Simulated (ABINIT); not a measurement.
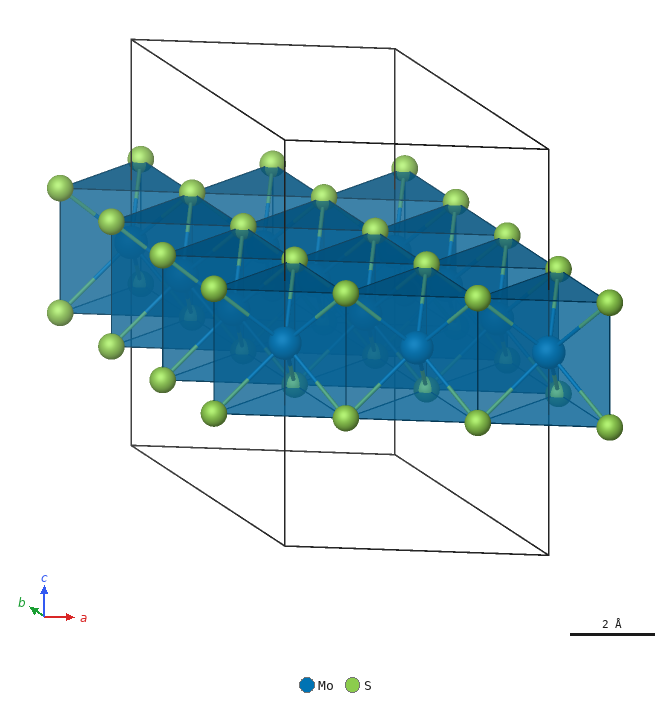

Figure 1. The input geometry (polyhedral view of the 2 × 3 repeat of the cell, with the vacuum cut short, seen slightly off an axis; polyhedra are completed across the faces of the cell). An atom can appear more than once, as a periodic image.

## Oneshot calculation, with input and output: MoS2 (part 1 of 4)

System: MoS2 (3 atoms in the cell).
Method: Kohn-Sham DFT of a periodic cell, LDA, HGH LDA semicore, no spin polarisation (ABINIT 10.8.3).

The structure derives from a Materials Project entry.

Output
```
.Version 10.8.3 of ABINIT
 DATASET    1 : space group P-6 m 2 (#187); Bravais hP (primitive hexag.)
================================================================================
 Values of the parameters that define the memory need for DATASET  1.
     intxc =       0    ionmov =       0      iscf =       7    lmnmax =       6
     lnmax =       6     mgfft =     200  mpssoang =       3    mqgrid =    9892
     natom =       3  nloc_mem =       1    nspden =       1   nspinor =       1
    nsppol =       1      nsym =      12    n1xccc =       0    ntypat =       2
    occopt =       1   xclevel =       1
       mpw =       14877          nfft =      320000          nkpt =           7
================================================================================
================================================================================

 DATASET    2 : space group P-6 m 2 (#187); Bravais hP (primitive hexag.)
================================================================================
 Values of the parameters that define the memory need for DATASET  2.
     intxc =       0    ionmov =       0      iscf =      -2    lmnmax =       6
     lnmax =       6     mgfft =     200  mpssoang =       3    mqgrid =    9892
     natom =       3  nloc_mem =       1    nspden =       1   nspinor =       1
    nsppol =       1      nsym =      12    n1xccc =       0    ntypat =       2
    occopt =       1   xclevel =       1
       mpw =       14877          nfft =      320000          nkpt =           7
================================================================================
================================================================================

 DATASET    3 : space group P-6 m 2 (#187); Bravais hP (primitive hexag.)
================================================================================
 Values of the parameters that define the memory need for DATASET  3.
     intxc =       0    ionmov =       0      iscf =       7    lmnmax =       6
     lnmax =       6     mgfft =     200  mpssoang =       3    mqgrid =    9892
     natom =       3  nloc_mem =       1    nspden =       1   nspinor =       1
    nsppol =       1      nsym =      12    n1xccc =       0    ntypat =       2
    occopt =       1   xclevel =       2
       mpw =       14877          nfft =      320000          nkpt =           7
================================================================================
================================================================================

--------------------------------------------------------------------------------
------------- Echo of variables that govern the present computation ------------
--------------------------------------------------------------------------------
 -outvars: echo values of preprocessed input variables --------
            acell      6.0171262416E+00  6.0171262416E+00  3.2757646386E+01 Bohr
              amu      9.59400000E+01  3.20660000E+01
           diemac      6.00000000E+00
           diemix      9.00000000E-01
             ecut      4.50000000E+01 Hartree
         ecutsigx1     0.00000000E+00 Hartree
         ecutsigx2     0.00000000E+00 Hartree
         ecutsigx3     4.50000000E+01 Hartree
          ecutwfn1     0.00000000E+00 Hartree
          ecutwfn2     0.00000000E+00 Hartree
          ecutwfn3     4.50000000E+01 Hartree
            fftgw1         21
            fftgw2         21
            fftgw3          1
           getden1          0
           getden2          1
           getden3          1
           getwfk1          0
           getwfk2          0
           getwfk3          2
        gwcalctyp1          0
        gwcalctyp2          0
        gwcalctyp3         15
       gw_qprange1          0
       gw_qprange2          0
       gw_qprange3        -17
             iscf1          7
             iscf2         -2
             iscf3          7
              ixc           7
        ixc_sigma1          1
        ixc_sigma2          1
        ixc_sigma3         41
           jdtset        1    2    3
         kptrlatt        6    0    0      0    6    0      0    0    1
          kptrlen      3.61027574E+01
            natom           3
            nband1         13
            nband2         25
            nband3         21
          nbandhf          13
           nbdbuf1          0
           nbdbuf2          4
           nbdbuf3          0
           ndtset           3
            ngfft          40      40     200
             nkpt           7
           nkpthf          36
          npwsigx1          0
          npwsigx2          0
          npwsigx3      14721
            nstep1         80
            nstep2        120
            nstep3         80
             nsym          12
           ntypat           2
        optdriver1          0
        optdriver2          0
        optdriver3          4
           prtden1          1
           prtden2          0
           prtden3          1
        prtebands           0
           prteig           0
            prtwf1          0
            prtwf2          1
            prtwf3          1
            rprim      1.0000000000E+00  0.0000000000E+00  0.0000000000E+00
                      -5.0000000000E-01  8.6602540380E-01  0.0000000000E+00
                       0.0000000000E+00  0.0000000000E+00  1.0000000000E+00
          spgroup         187
           tolvrs1     1.00000000E-12
           tolvrs2     0.00000000E+00
           tolvrs3     0.00000000E+00
           tolwfr1     0.00000000E+00
           tolwfr2     1.00000000E-12
           tolwfr3     0.00000000E+00
            typat      1  2  2
          usefock1          0
          usefock2          0
          usefock3          1
           xangst      0.0000000000E+00  0.0000000000E+00  0.0000000000E+00
                      -5.8918168122E-17  1.8383560495E+00  1.5783274933E+01
                      -5.8918168122E-17  1.8383560495E+00  1.5513250056E+00
            xcart      0.0000000000E+00  0.0000000000E+00  0.0000000000E+00
                      -1.1133920159E-16  3.4739894554E+00  2.9826066993E+01
                      -1.1133920159E-16  3.4739894554E+00  2.9315793928E+00
             xred      0.0000000000E+00  0.0000000000E+00  0.0000000000E+00
                       3.3333333333E-01  6.6666666667E-01  9.1050702000E-01
                       3.3333333333E-01  6.6666666667E-01  8.9492980000E-02
            znucl       42.00000   16.00000

================================================================================

 chkinp: Checking input parameters for consistency, jdtset=   1.

 chkinp: Checking input parameters for consistency, jdtset=   2.

 chkinp: Checking input parameters for consistency, jdtset=   3.

================================================================================
== DATASET  1 ==================================================================

--- !DatasetInfo
iteration_state: {dtset: 1, }
dimensions: {natom: 3, nkpt: 7, mband: 13, nsppol: 1, nspinor: 1, nspden: 1, mpw: 14877, }
cutoff_energies: {ecut:  45.0, pawecutdg:  -1.0, }
electrons: {nelect:   2.60000000E+01, charge:   0.00000000E+00, occopt:   1.00000000E+00, tsmear:   1.00000000E-02, }
meta: {optdriver: 0, ionmov: 0, optcell: 0, iscf: 7, paral_kgb: 0, }
...

 Exchange-correlation functional for the present dataset will be:
  LDA: Perdew-Wang 92 LSD fit to Ceperley-Alder data - ixc=7
  J.P.Perdew and Y.Wang, PRB 45, 13244 (1992)

 Real(R)+Recip(G) space primitive vectors, cartesian coordinates (Bohr,Bohr^-1):
 R(1)=  6.0171262  0.0000000  0.0000000  G(1)=  0.1661923  0.0959512  0.0000000
 R(2)= -3.0085631  5.2109842  0.0000000  G(2)=  0.0000000  0.1919023  0.0000000
 R(3)=  0.0000000  0.0000000 32.7576464  G(3)=  0.0000000  0.0000000  0.0305272
 Unit cell volume ucvol=  1.0271209E+03 bohr^3
 Angles (23,13,12)=  9.00000000E+01  9.00000000E+01  1.20000000E+02 degrees

 getcut: wavevector=  0.0000  0.0000  0.0000  ngfft=  40  40 200
         ecut(hartree)=     45.000   => boxcut(ratio)=   2.02184

--- Pseudopotential description ------------------------------------------------
- pspini: atom type   1  psp file is ./Mo_sc.hgh
  42.00000  14.00000     10605                znucl, zion, pspdat
    3    1    2    0      2001   0.00000      pspcod,pspxc,lmax,lloc,mmax,r2well

 pspatm : COMMENT -
  the projectors are not normalized,
  so that the KB energies are not consistent with
  definition in PRB44, 8503 (1991).
  However, this does not influence the results obtained hereafter.

- pspini: atom type   2  psp file is ./S.hgh
  16.00000   6.00000     10605                znucl, zion, pspdat
    3    1    1    0      2001   0.00000      pspcod,pspxc,lmax,lloc,mmax,r2well

 pspatm : COMMENT -
  the projectors are not normalized,
  so that the KB energies are not consistent with
  definition in PRB44, 8503 (1991).
  However, this does not influence the results obtained hereafter.

   1.04580064E+03                                ecore*ucvol(ha*bohr**3)
--------------------------------------------------------------------------------

================================================================================

--- !BeginCycle
iteration_state: {dtset: 1, }
solver: {iscf: 7, nstep: 80, nline: 4, wfoptalg: 0, }
tolerances: {tolvrs: 1.00E-12, }
...

     iter   Etot(hartree)      deltaE(h)  residm     vres2
 ETOT  1  -88.076782255042    -8.808E+01 1.195E-01 3.867E+03
 ETOT  2  -88.693955742717    -6.172E-01 7.824E-03 2.541E+03
 ETOT  3  -88.678838599037     1.512E-02 2.999E-03 6.045E+03
 ETOT  4  -88.854799571176    -1.760E-01 6.674E-04 2.675E+02
 ETOT  5  -88.859452457015    -4.653E-03 1.943E-04 3.453E+01
 ETOT  6  -88.859627611179    -1.752E-04 9.321E-06 1.917E+00
 ETOT  7  -88.859654742329    -2.713E-05 2.179E-06 4.819E-01
 ETOT  8  -88.859655226984    -4.847E-07 2.067E-07 8.697E-02
 ETOT  9  -88.859656296265    -1.069E-06 1.408E-07 1.445E-02
 ETOT 10  -88.859656705248    -4.090E-07 3.625E-08 3.544E-03
 ETOT 11  -88.859656700521     4.727E-09 1.071E-08 2.149E-03
 ETOT 12  -88.859656717549    -1.703E-08 2.285E-09 1.520E-04
 ETOT 13  -88.859656718358    -8.089E-10 6.678E-10 1.018E-05
 ETOT 14  -88.859656718669    -3.112E-10 2.250E-10 1.101E-06
 ETOT 15  -88.859656718642     2.677E-11 7.030E-11 2.709E-07
 ETOT 16  -88.859656718650    -7.944E-12 2.097E-11 4.736E-09
 ETOT 17  -88.859656718634     1.613E-11 6.340E-12 7.809E-09
 ETOT 18  -88.859656718718    -8.411E-11 2.018E-12 9.969E-12
 ETOT 19  -88.859656718724    -5.528E-12 6.117E-13 2.057E-11
 ETOT 20  -88.859656718716     7.873E-12 1.891E-13 3.157E-12
 ETOT 21  -88.859656718687     2.936E-11 5.770E-14 8.070E-13

 At SCF step   21       vres2   =  8.07E-13 < tolvrs=  1.00E-12 =>converged.

 Cartesian components of stress tensor (hartree/bohr^3)
  sigma(1 1)=  8.07778649E-05  sigma(3 2)=  0.00000000E+00
  sigma(2 2)=  8.07778649E-05  sigma(3 1)=  0.00000000E+00
  sigma(3 3)=  4.16178582E-05  sigma(2 1)=  0.00000000E+00

--- !ResultsGS
iteration_state: {dtset: 1, }
comment   : Summary of ground state results
lattice_vectors:
- [  6.0171262,   0.0000000,   0.0000000, ]
- [ -3.0085631,   5.2109842,   0.0000000, ]
- [  0.0000000,   0.0000000,  32.7576464, ]
lattice_lengths: [   6.01713,    6.01713,   32.75765, ]
lattice_angles: [ 90.000,  90.000, 120.000, ] # degrees, (23, 13, 12)
lattice_volume:   1.0271209E+03
convergence: {deltae:  2.936E-11, res2:  8.070E-13, residm:  5.770E-14, diffor: null, }
etotal    :  -8.88596567E+01
entropy   :   0.00000000E+00
fermie    :  -5.41271580E-02
cartesian_stress_tensor: # hartree/bohr^3
- [  8.07778649E-05,   0.00000000E+00,   0.00000000E+00, ]
- [  0.00000000E+00,   8.07778649E-05,   0.00000000E+00, ]
- [  0.00000000E+00,   0.00000000E+00,   4.16178582E-05, ]
pressure_GPa:  -1.9925E+00
xred      :
- [  0.0000E+00,   0.0000E+00,   0.0000E+00, Mo]
- [  3.3333E-01,   6.6667E-01,   9.1051E-01,  S]
- [  3.3333E-01,   6.6667E-01,   8.9493E-02,  S]
cartesian_forces: # hartree/bohr
- [  4.77330006E-28,   2.75586607E-28,  -0.00000000E+00, ]
- [ -2.38665003E-28,  -1.37793304E-28,   6.01298247E-03, ]
- [ -2.38665003E-28,  -1.37793304E-28,  -6.01298247E-03, ]
force_length_stats: {min:   5.51173215E-28, max:   6.01298247E-03, mean:   4.00865498E-03, }
...

 Integrated electronic density in atomic spheres:
 ------------------------------------------------
 Atom  Sphere_radius  Integrated_density
    1        2.00000         10.52789333
    2        2.00000          3.92430748
    3        2.00000          3.92430748
================================================================================

 ----iterations are completed or convergence reached----

 Mean square residual over all n,k,spin=   63.427E-17; max=  57.698E-15
 reduced coordinates (array xred) for    3 atoms
       0.000000000000      0.000000000000      0.000000000000
       0.333333333333      0.666666666667      0.910507020000
       0.333333333333      0.666666666667      0.089492980000
 rms dE/dt=  9.2853E-02; max dE/dt=  1.9697E-01; dE/dt below (all hartree)
    1      -0.000000000000      0.000000000000      0.000000000000
    2       0.000000000000      0.000000000000     -0.196971153427
    3       0.000000000000      0.000000000000      0.196971153427

 cartesian coordinates (angstrom) at end:
    1      0.00000000000000     0.00000000000000     0.00000000000000
    2     -0.00000000000000     1.83835604946686    15.78327493268242
    3     -0.00000000000000     1.83835604946686     1.55132500558321

 cartesian forces (hartree/bohr) at end:
    1      0.00000000000000     0.00000000000000    -0.00000000000000
    2     -0.00000000000000    -0.00000000000000     0.00601298246856
    3     -0.00000000000000    -0.00000000000000    -0.00601298246856
 frms,max,avg= 2.8345471E-03 6.0129825E-03   0.000E+00  0.000E+00  0.000E+00 h/b

 cartesian forces (eV/Angstrom) at end:
    1      0.00000000000000     0.00000000000000    -0.00000000000000
    2     -0.00000000000000    -0.00000000000000     0.30919999044178
    3     -0.00000000000000    -0.00000000000000    -0.30919999044178
 frms,max,avg= 1.4575827E-01 3.0919999E-01   0.000E+00  0.000E+00  0.000E+00 e/A
 length scales=  6.017126241600  6.017126241600 32.757646385500 bohr
              =  3.184126080021  3.184126080021 17.334599938266 angstroms
 Fermi (or HOMO) energy (hartree) =  -0.05413   Average Vxc (hartree)=  -0.16404
 Eigenvalues (hartree) for nkpt=   7  k points:
 kpt#   1, nband= 13, wtk=  0.02778, kpt=  0.0000  0.0000  0.0000 (reduced coord)
  -2.26594   -1.32890   -1.32084   -1.32084   -0.57256   -0.52248   -0.26262   -0.15353
  -0.15353   -0.11910   -0.11196   -0.11196   -0.05413
 prteigrs : prtvol=0 or 1, do not print more k-points.

--- !EnergyTerms
iteration_state     : {dtset: 1, }
comment             : Components of total free energy in Hartree
kinetic             :  3.01422591608367E+01
hartree             :  2.26004975561750E+02
xc                  : -1.22906219185958E+01
Ewald energy        :  1.49127291663869E+02
psp_core            :  1.01818649783289E+00
local_psp           : -4.78130977978783E+02
non_local_psp       : -4.73076970559581E+00
total_energy        : -8.88596567186867E+01
total_energy_eV     : -2.41799444065746E+03
band_energy         : -1.68036600853764E+01
...
```

Timing: the ABINIT run behind this (3 atoms in its input) took 4.9 min on one thread of Intel Xeon 6975P-C (Granite Rapids). Launch command: `abinit run.abi > log 2>&1`. The host was shared, so the time is rough.
